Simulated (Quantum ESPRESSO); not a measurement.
# Run report: Ta$_{2}$C, band-structure run (part 3 of 3)

Continued. System: Ta$_{2}$C (3 atoms in the cell). Method: Kohn-Sham DFT of a periodic cell, PBEsol, spin-orbit coupling, PseudoDojo 0.4 FR PBE standard, no spin polarisation (Quantum ESPRESSO 7.5); cutoff 1115.67 eV, 10×10×6 k-mesh, fermi-dirac of 0.05 eV. The structure derives from an entry of the Crystallography Open Database.

Geometry of the input (Å; fractional positions):
```
3.1059  0.0000  0.0000
-1.5530  2.6898  0.0000
0.0000  0.0000  4.9464
Ta 0.6667  0.3333  0.7480
Ta 0.3333  0.6667  0.2520
C  0.0000  0.0000  0.0000
```

### Log, continued
```
   -49.1341 -49.1341 -49.1339 -49.1339 -22.1570 -22.1570 -22.1507 -22.1507
   -13.8442 -13.8442 -13.7844 -13.7844 -13.3896 -13.3896 -13.3111 -13.3111
     6.9056   6.9056  11.6537  11.6537  13.6783  13.6783  14.1025  14.1025
    16.0145  16.0145  16.8437  16.8437  17.6352  17.6352  18.5757  18.5757
    21.1018  21.1018  21.5640  21.5640  22.6557  22.6557  23.4605  23.4605
    23.9250  23.9250  26.0542  26.0542

          k = 0.2726 0.4722 0.0000 (  3503 PWs)   bands (ev):

   -49.1603 -49.1603 -49.1229 -49.1229 -22.1844 -22.1844 -22.0688 -22.0688
   -13.7648 -13.7648 -13.6194 -13.6194 -13.5144 -13.5144 -13.2423 -13.2423
     6.7033   6.7033  12.0657  12.0657  13.6215  13.6215  14.0592  14.0592
    15.5922  15.5922  15.8817  15.8817  17.1497  17.1497  19.9549  19.9549
    20.4330  20.4330  21.9142  21.9142  22.3330  22.3330  23.4410  23.4410
    24.4475  24.4475  25.0164  25.0164

          k = 0.2726 0.4722 0.1426 (  3500 PWs)   bands (ev):

   -49.1578 -49.1578 -49.1254 -49.1254 -22.1771 -22.1771 -22.0767 -22.0767
   -13.7715 -13.7715 -13.6165 -13.6165 -13.5031 -13.5031 -13.2487 -13.2487
     6.7031   6.7031  12.1671  12.1671  13.5170  13.5170  13.9309  13.9309
    15.7993  15.7993  16.0565  16.0565  17.1711  17.1711  19.3719  19.3719
    20.7220  20.7220  21.4611  21.4611  22.4918  22.4918  23.3836  23.3836
    24.3307  24.3307  25.0346  25.0346

          k = 0.2726 0.4722 0.2853 (  3491 PWs)   bands (ev):

   -49.1510 -49.1510 -49.1322 -49.1322 -22.1569 -22.1569 -22.0980 -22.0980
   -13.7729 -13.7729 -13.6431 -13.6431 -13.4485 -13.4485 -13.2730 -13.2730
     6.7031   6.7031  12.4306  12.4306  13.1694  13.1694  13.8684  13.8684
    16.1306  16.1306  16.3699  16.3699  17.2974  17.2974  18.6667  18.6667
    20.4478  20.4478  21.1671  21.1671  22.5531  22.5531  23.2779  23.2779
    23.9521  23.9521  25.6419  25.6419

          k = 0.2726 0.4722-0.4279 (  3500 PWs)   bands (ev):

   -49.1417 -49.1417 -49.1415 -49.1415 -22.1342 -22.1342 -22.1213 -22.1213
   -13.7673 -13.7673 -13.6655 -13.6655 -13.4051 -13.4051 -13.2985 -13.2985
     6.7035   6.7035  12.6878  12.6878  12.8857  12.8857  13.8507  13.8507
    16.1850  16.1850  16.8821  16.8821  16.9921  16.9921  18.6811  18.6811
    19.8521  19.8521  21.2008  21.2008  22.6669  22.6669  23.0110  23.0110
    24.2869  24.2869  25.3337  25.3337

          k = 0.2726 0.6296 0.0000 (  3493 PWs)   bands (ev):

   -49.1456 -49.1456 -49.1224 -49.1224 -22.1866 -22.1866 -22.1168 -22.1168
   -13.7495 -13.7495 -13.7010 -13.7010 -13.5742 -13.5742 -13.3278 -13.3278
     6.9809   6.9809  12.0821  12.0821  13.6641  13.6641  14.0771  14.0771
    15.4156  15.4156  16.1356  16.1356  16.9386  16.9386  20.4365  20.4365
    21.1808  21.1808  21.9795  21.9795  22.7615  22.7615  23.4848  23.4848
    24.0476  24.0476  25.1415  25.1415

          k = 0.2726 0.6296 0.1426 (  3493 PWs)   bands (ev):

   -49.1440 -49.1440 -49.1240 -49.1240 -22.1824 -22.1824 -22.1217 -22.1217
   -13.7865 -13.7865 -13.7025 -13.7025 -13.5355 -13.5355 -13.3246 -13.3246
     6.9602   6.9602  12.1996  12.1996  13.5284  13.5284  14.0204  14.0204
    15.6355  15.6355  16.2596  16.2596  16.9321  16.9321  19.7999  19.7999
    21.3033  21.3033  21.7399  21.7399  22.9015  22.9015  23.4860  23.4860
    23.9425  23.9425  25.2880  25.2880

          k = 0.2726 0.6296 0.2853 (  3491 PWs)   bands (ev):

   -49.1398 -49.1398 -49.1282 -49.1282 -22.1709 -22.1709 -22.1348 -22.1348
   -13.8275 -13.8275 -13.7213 -13.7213 -13.4751 -13.4751 -13.3183 -13.3183
     6.9518   6.9518  12.2955  12.2955  13.2085  13.2085  13.9346  13.9346
    16.1306  16.1306  16.6225  16.6225  17.2020  17.2020  18.8201  18.8201
    20.6897  20.6897  21.8783  21.8783  22.9344  22.9344  23.3979  23.3979
    24.0157  24.0157  25.8818  25.8818

          k = 0.2726 0.6296-0.4279 (  3492 PWs)   bands (ev):

   -49.1341 -49.1341 -49.1339 -49.1339 -22.1583 -22.1583 -22.1483 -22.1483
   -13.8412 -13.8412 -13.7330 -13.7330 -13.4492 -13.4492 -13.3155 -13.3155
     6.9644   6.9644  12.1972  12.1972  13.1491  13.1491  13.9012  13.9012
    16.4298  16.4298  16.8568  16.8568  17.3123  17.3123  18.6175  18.6175
    20.1206  20.1206  21.9325  21.9325  22.7338  22.7338  23.6570  23.6570
    24.4049  24.4049  25.6346  25.6347

          k = 0.2726 0.7869 0.0000 (  3506 PWs)   bands (ev):

   -49.1382 -49.1382 -49.1240 -49.1240 -22.1822 -22.1822 -22.1404 -22.1404
   -13.7752 -13.7752 -13.6997 -13.6997 -13.5876 -13.5876 -13.3700 -13.3700
     7.0681   7.0681  12.1358  12.1358  13.5318  13.5318  14.1717  14.1717
    15.3416  15.3416  16.2909  16.2909  17.0284  17.0284  20.7709  20.7709
    21.2043  21.2043  22.1988  22.1988  22.5597  22.5597  23.0814  23.0814
    24.0008  24.0008  25.6154  25.6154

          k = 0.2726 0.7869 0.1426 (  3495 PWs)   bands (ev):

   -49.1373 -49.1373 -49.1249 -49.1249 -22.1799 -22.1799 -22.1435 -22.1435
   -13.8010 -13.8010 -13.7276 -13.7276 -13.5416 -13.5416 -13.3580 -13.3580
     7.0685   7.0685  12.0858  12.0858  13.4529  13.4529  14.1206  14.1206
    15.5507  15.5507  16.4494  16.4494  17.1017  17.1017  20.2776  20.2776
    21.3671  21.3671  21.9253  21.9253  22.4444  22.4444  23.1118  23.1118
    24.4059  24.4059  25.4857  25.4857

          k = 0.2726 0.7869 0.2853 (  3490 PWs)   bands (ev):

   -49.1347 -49.1347 -49.1275 -49.1275 -22.1736 -22.1736 -22.1516 -22.1516
   -13.8487 -13.8487 -13.7516 -13.7516 -13.4852 -13.4852 -13.3342 -13.3342
     7.0692   7.0692  12.0056  12.0056  13.2921  13.2921  14.0023  14.0023
    16.1050  16.1050  16.7772  16.7772  17.2932  17.2932  19.2219  19.2219
    21.2435  21.2435  21.7737  21.7737  22.3952  22.3952  23.3641  23.3641
    24.6870  24.6870  25.5012  25.5013

          k = 0.2726 0.7869-0.4279 (  3472 PWs)   bands (ev):

   -49.1312 -49.1312 -49.1311 -49.1311 -22.1671 -22.1671 -22.1590 -22.1590
   -13.8693 -13.8693 -13.7598 -13.7598 -13.4640 -13.4640 -13.3223 -13.3223
     7.0695   7.0695  11.9728  11.9728  13.2154  13.2154  13.9365  13.9365
    16.5836  16.5836  16.8234  16.8234  17.5100  17.5100  18.5600  18.5600
    21.0277  21.0277  21.7648  21.7648  22.3565  22.3565  23.6926  23.6926
    24.5659  24.5659  25.7084  25.7085

          k = 0.4089 0.7082 0.0000 (  3490 PWs)   bands (ev):

   -49.1344 -49.1344 -49.1256 -49.1256 -22.1788 -22.1788 -22.1504 -22.1504
   -13.7759 -13.7759 -13.6888 -13.6888 -13.5618 -13.5618 -13.4416 -13.4416
     7.0964   7.0964  12.5250  12.5250  13.2165  13.2165  14.3116  14.3116
    15.6676  15.6676  16.3308  16.3308  16.5825  16.5825  20.4760  20.4760
    21.3430  21.3430  21.8144  21.8144  22.0799  22.0799  22.9865  22.9865
    23.9460  23.9460  26.6456  26.6456

          k = 0.4089 0.7082 0.1426 (  3496 PWs)   bands (ev):

   -49.1338 -49.1338 -49.1262 -49.1262 -22.1775 -22.1775 -22.1525 -22.1525
   -13.8023 -13.8023 -13.7132 -13.7132 -13.5359 -13.5359 -13.4122 -13.4122
     7.1093   7.1093  12.4611  12.4611  13.0841  13.0841  14.2408  14.2408
    15.8914  15.8914  16.4800  16.4800  16.7013  16.7013  20.4830  20.4830
    21.0007  21.0007  21.5202  21.5202  22.2157  22.2157  22.9192  22.9192
    24.4276  24.4276  26.4755  26.4755

          k = 0.4089 0.7082 0.2853 (  3487 PWs)   bands (ev):

   -49.1322 -49.1322 -49.1278 -49.1278 -22.1741 -22.1741 -22.1578 -22.1578
   -13.8535 -13.8535 -13.7320 -13.7320 -13.5130 -13.5130 -13.3561 -13.3561
     7.1349   7.1349  12.3661  12.3661  12.8210  12.8210  14.1181  14.1181
    16.4011  16.4011  16.7679  16.7679  16.9846  16.9846  19.8142  19.8142
    20.3976  20.3976  21.4994  21.4994  22.6309  22.6309  23.1841  23.1841
    25.0350  25.0350  26.1046  26.1047

          k = 0.4089 0.7082-0.4279 (  3490 PWs)   bands (ev):

   -49.1300 -49.1300 -49.1300 -49.1300 -22.1710 -22.1710 -22.1617 -22.1617
   -13.8761 -13.8761 -13.7376 -13.7376 -13.5057 -13.5057 -13.3306 -13.3306
     7.1477   7.1477  12.3397  12.3397  12.6830  12.6830  14.0619  14.0619
    16.7318  16.7318  16.9220  16.9220  17.1502  17.1502  19.2550  19.2550
    20.2081  20.2081  21.4213  21.4213  22.9298  22.9298  23.6362  23.6362
    25.1954  25.1954  25.8176  25.8176

          k = 0.0000 0.1574-0.1426 (  3516 PWs)   bands (ev):

   -49.1966 -49.1966 -49.1391 -49.1391 -22.1332 -22.1332 -21.9464 -21.9464
   -13.7883 -13.7883 -13.2872 -13.2872 -13.1984 -13.1984 -13.1116 -13.1116
     5.5323   5.5323  11.4548  11.4548  13.8773  13.8773  14.5130  14.5130
    15.7482  15.7482  17.5896  17.5896  18.1489  18.1489  18.8546  18.8546
    19.1172  19.1172  19.7758  19.7758  21.3157  21.3157  21.4465  21.4465
    22.3365  22.3365  25.0457  25.0457

          k = 0.0000 0.1574-0.2853 (  3520 PWs)   bands (ev):

   -49.1845 -49.1845 -49.1513 -49.1513 -22.0936 -22.0936 -21.9854 -21.9854
   -13.6663 -13.6663 -13.3113 -13.3113 -13.2545 -13.2545 -13.1695 -13.1695
     5.7441   5.7441  11.0663  11.0663  14.0390  14.0390  14.4222  14.4222
    15.9847  15.9847  17.0735  17.0735  17.6803  17.6803  18.4889  18.4889
    20.0150  20.0150  20.6382  20.6382  21.6133  21.6133  21.8499  21.8499
    22.8284  22.8284  24.1318  24.1318

          k = 0.0000 0.3148-0.1426 (  3508 PWs)   bands (ev):

   -49.1836 -49.1836 -49.1335 -49.1335 -22.1507 -22.1507 -21.9907 -21.9907
   -13.7791 -13.7791 -13.3910 -13.3910 -13.3526 -13.3526 -13.1375 -13.1375
     5.9948   5.9948  11.9705  11.9705  13.0473  13.0473  14.4974  14.4974
    15.7938  15.7938  16.8279  16.8279  17.8320  17.8320  19.3437  19.3437
    19.6044  19.6044  19.9297  19.9297  21.8200  21.8200  22.1914  22.1914
    23.4501  23.4501  25.1344  25.1344

          k = 0.0000 0.3148-0.2853 (  3504 PWs)   bands (ev):

   -49.1730 -49.1730 -49.1441 -49.1441 -22.1172 -22.1172 -22.0242 -22.0242
   -13.6890 -13.6890 -13.4427 -13.4427 -13.3412 -13.3412 -13.1965 -13.1965
     6.1185   6.1185  11.6674  11.6674  13.3300  13.3300  14.4722  14.4722
    16.0179  16.0179  16.4911  16.4911  17.4467  17.4467  19.2489  19.2489
    19.9535  19.9535  20.7063  20.7063  21.5836  21.5836  21.9689  21.9689
    23.6533  23.6533  24.6747  24.6747

          k = 0.0000 0.4722-0.1426 (  3502 PWs)   bands (ev):

   -49.1664 -49.1664 -49.1275 -49.1275 -22.1698 -22.1698 -22.0488 -22.0488
   -13.7780 -13.7780 -13.5452 -13.5452 -13.4813 -13.4813 -13.1819 -13.1819
     6.5349   6.5349  11.6711  11.6711  13.3557  13.3557  14.4253  14.4253
    15.2307  15.2307  16.5502  16.5502  17.7330  17.7330  20.2082  20.2082
    20.4485  20.4485  20.9644  20.9644  22.0062  22.0062  22.5678  22.5678
    24.1188  24.1188  24.9144  24.9144

          k = 0.0000 0.4722-0.2853 (  3504 PWs)   bands (ev):

   -49.1582 -49.1582 -49.1357 -49.1357 -22.1450 -22.1450 -22.0745 -22.0745
   -13.7405 -13.7405 -13.6102 -13.6102 -13.4106 -13.4106 -13.2261 -13.2261
     6.5546   6.5546  11.6893  11.6893  13.3843  13.3843  14.5047  14.5047
    15.5527  15.5527  16.3244  16.3244  17.5708  17.5708  20.2021  20.2021
    20.4187  20.4187  21.1399  21.1399  21.3766  21.3766  21.8906  21.8906
    24.2882  24.2882  25.3837  25.3838

          k = 0.0000 0.6296-0.1426 (  3492 PWs)   bands (ev):

   -49.1509 -49.1509 -49.1243 -49.1243 -22.1804 -22.1804 -22.1014 -22.1014
   -13.7932 -13.7932 -13.6998 -13.6998 -13.5178 -13.5178 -13.2290 -13.2290
     6.8941   6.8941  11.3679  11.3679  13.6923  13.6923  14.3456  14.3456
    14.8115  14.8115  16.6711  16.6711  17.8600  17.8600  21.0486  21.0486
    21.2876  21.2876  22.0020  22.0020  22.3137  22.3137  22.6979  22.6979
    24.3118  24.3118  24.8321  24.8321

          k = 0.0000 0.6296-0.2853 (  3481 PWs)   bands (ev):

   -49.1453 -49.1453 -49.1299 -49.1299 -22.1645 -22.1645 -22.1187 -22.1187
   -13.7991 -13.7991 -13.7504 -13.7504 -13.4290 -13.4290 -13.2563 -13.2563
     6.8498   6.8498  11.3996  11.3996  13.6229  13.6229  14.5030  14.5030
    15.2831  15.2831  16.7716  16.7716  17.5960  17.5960  20.4502  20.4502
    20.5301  20.5301  21.7808  21.7808  22.1176  22.1176  22.5160  22.5160
    24.3454  24.3454  25.8817  25.8818

          k =-0.1363 0.3935-0.1426 (  3502 PWs)   bands (ev):

   -49.1725 -49.1725 -49.1294 -49.1294 -22.1637 -22.1637 -22.0279 -22.0279
   -13.7740 -13.7740 -13.4895 -13.4895 -13.4364 -13.4364 -13.1768 -13.1768
     6.3374   6.3374  12.0878  12.0878  13.0913  13.0913  14.3183  14.3183
    15.6468  15.6468  16.4895  16.4895  17.6434  17.6434  19.1921  19.1921
    20.0589  20.0589  20.8593  20.8593  21.8522  21.8522  22.9504  22.9504
    23.9681  23.9681  24.8476  24.8477

          k =-0.1363 0.3935-0.2853 (  3498 PWs)   bands (ev):

   -49.1635 -49.1635 -49.1385 -49.1385 -22.1357 -22.1357 -22.0565 -22.0565
   -13.7196 -13.7196 -13.5393 -13.5393 -13.3970 -13.3970 -13.2247 -13.2247
     6.3940   6.3940  12.0459  12.0459  13.1756  13.1756  14.2489  14.2489
    15.9580  15.9580  16.3967  16.3967  17.3887  17.3887  19.1254  19.1254
    20.1415  20.1415  20.9732  20.9732  21.6320  21.6320  22.5087  22.5087
    23.8791  23.8791  24.9887  24.9887

          k =-0.1363 0.5509-0.1426 (  3494 PWs)   bands (ev):

   -49.1560 -49.1560 -49.1250 -49.1250 -22.1781 -22.1781 -22.0836 -22.0836
   -13.7787 -13.7787 -13.6403 -13.6403 -13.5163 -13.5163 -13.2309 -13.2309
     6.7871   6.7871  11.6479  11.6479  13.6299  13.6299  14.1611  14.1611
    15.2165  15.2165  16.4817  16.4817  17.5236  17.5236  20.3689  20.3689
    20.9065  20.9065  21.3179  21.3179  22.3565  22.3565  23.4101  23.4101
    24.1816  24.1816  24.7872  24.7872

          k =-0.1363 0.5509-0.2853 (  3493 PWs)   bands (ev):

   -49.1495 -49.1495 -49.1316 -49.1316 -22.1591 -22.1591 -22.1039 -22.1039
   -13.7785 -13.7785 -13.6853 -13.6853 -13.4409 -13.4409 -13.2585 -13.2585
     6.7706   6.7706  11.7173  11.7173  13.5639  13.5639  14.1621  14.1621
    15.6317  15.6317  16.5746  16.5746  17.4123  17.4123  20.0206  20.0206
    20.2493  20.2493  21.1796  21.1796  22.3775  22.3775  22.7965  22.7965
    24.3389  24.3389  25.3965  25.3965

          k =-0.1363 0.7082-0.1426 (  3488 PWs)   bands (ev):

   -49.1440 -49.1440 -49.1240 -49.1240 -22.1816 -22.1816 -22.1238 -22.1238
   -13.7939 -13.7939 -13.7420 -13.7420 -13.5288 -13.5288 -13.2752 -13.2752
     6.9903   6.9903  11.5613  11.5613  13.7592  13.7592  14.1056  14.1056
    15.0402  15.0402  16.6017  16.6017  17.6304  17.6304  20.6845  20.6845
    21.4091  21.4091  21.9932  21.9932  22.9727  22.9727  23.4461  23.4461
    24.2674  24.2674  24.6342  24.6342

          k =-0.1363 0.7082-0.2853 (  3484 PWs)   bands (ev):

   -49.1398 -49.1398 -49.1282 -49.1282 -22.1703 -22.1703 -22.1367 -22.1367
   -13.8270 -13.8270 -13.7738 -13.7738 -13.4449 -13.4449 -13.2871 -13.2871
     6.9512   6.9512  11.5492  11.5492  13.6794  13.6794  14.1344  14.1344
    15.5828  15.5828  16.8685  16.8685  17.5393  17.5393  19.5013  19.5013
    21.3085  21.3085  21.6266  21.6266  22.8025  22.8025  23.2397  23.2397
    24.2151  24.2151  25.5026  25.5026

          k =-0.2726 0.6296-0.1426 (  3493 PWs)   bands (ev):

   -49.1440 -49.1440 -49.1240 -49.1240 -22.1824 -22.1824 -22.1218 -22.1218
   -13.7802 -13.7802 -13.7060 -13.7060 -13.5429 -13.5429 -13.3200 -13.3200
     6.9935   6.9935  12.0024  12.0024  13.5624  13.5624  14.0097  14.0097
    15.6765  15.6765  16.3188  16.3188  16.9991  16.9991  20.4432  20.4432
    20.9800  20.9800  21.3537  21.3537  22.9248  22.9248  23.7677  23.7677
    24.1110  24.1110  25.2446  25.2446

          k =-0.2726 0.6296-0.2853 (  3491 PWs)   bands (ev):

   -49.1398 -49.1398 -49.1282 -49.1282 -22.1708 -22.1708 -22.1350 -22.1350
   -13.8230 -13.8230 -13.7245 -13.7245 -13.4815 -13.4815 -13.3132 -13.3132
     6.9854   6.9854  12.0319  12.0319  13.3382  13.3382  13.9495  13.9495
    16.1883  16.1883  16.6230  16.6230  17.0803  17.0803  19.6540  19.6540
    20.1621  20.1621  21.7470  21.7470  22.9415  22.9415  23.5301  23.5301
    24.5196  24.5196  25.3842  25.3842

     the Fermi energy is    18.2463 ev

!    total energy              =    -272.61704146 Ry
     estimated scf accuracy    <          3.6E-10 Ry
     smearing contrib. (-TS)   =      -0.00037046 Ry
     internal energy E=F+TS    =    -272.61667100 Ry

     The total energy is F=E-TS. E is the sum of the following terms:
     one-electron contribution =     -32.38092861 Ry
     hartree contribution      =      31.53142349 Ry
     xc contribution           =     -63.17202022 Ry
     ewald contribution        =    -208.59514566 Ry

     convergence has been achieved in  11 iterations

     Forces acting on atoms (cartesian axes, Ry/au):

     atom    1 type  1   force =     0.00000000    0.00000000    0.00001582
     atom    2 type  1   force =     0.00000000    0.00000000   -0.00001582
     atom    3 type  2   force =     0.00000000    0.00000000    0.00000000

     Total force =     0.000022     Total SCF correction =     0.000130
     SCF correction compared to forces is large: reduce conv_thr to get better values

     Computing stress (Cartesian axis) and pressure

          total   stress  (Ry/bohr**3)                   (kbar)     P=      -23.86
  -0.00015367   0.00000000  -0.00000000          -22.61        0.00       -0.00
   0.00000000  -0.00015367  -0.00000000            0.00      -22.61       -0.00
  -0.00000000  -0.00000000  -0.00017922           -0.00       -0.00      -26.36

=------------------------------------------------------------------------------=
   JOB DONE.
=------------------------------------------------------------------------------=
```

### File pp_density.out
```
This program is part of the open-source Quantum ESPRESSO suite
     for quantum simulation of materials; please cite
         "P. Giannozzi et al., J. Phys.:Condens. Matter 21 395502 (2009);
         "P. Giannozzi et al., J. Phys.:Condens. Matter 29 465901 (2017);
         "P. Giannozzi et al., J. Chem. Phys. 152 154105 (2020);
          URL
     in publications or presentations arising from this work. More details at

     ./tmp/pwscf.save/

     IMPORTANT: XC functional enforced from input :
     Exchange-correlation= PBESOL
                           (   1   4  10   8   0   0   0)
     Any further DFT definition will be discarded
     Please, verify this is what you really want

     G-vector sticks info
     --------------------
     sticks:   dense  smooth     PW     G-vecs:    dense   smooth      PW
     Sum         769     769    223                27941    27941    4391

     Using Slab Decomposition

     Calling punch_plot, plot_num =   0
     Writing data to file  density.dat
     Reading data from file  density.dat

     Writing data to be plotted to file density.cube
     Plot Type: 3D                     Output format: Gaussian cube

=------------------------------------------------------------------------------=
   JOB DONE.
=------------------------------------------------------------------------------=
```

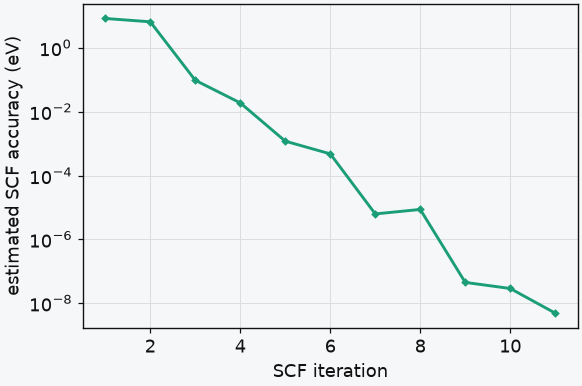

Convergence of the self-consistent field: estimated SCF accuracy against the iteration. The field takes 11 iterations in all.

Time and hardware: the PBEsol band structure with spin-orbit coupling behind this (3 atoms in its input) took 8.9 min of wall time on 2 MPI ranks of Arm Neoverse V1. The host was shared, so the time is rough.
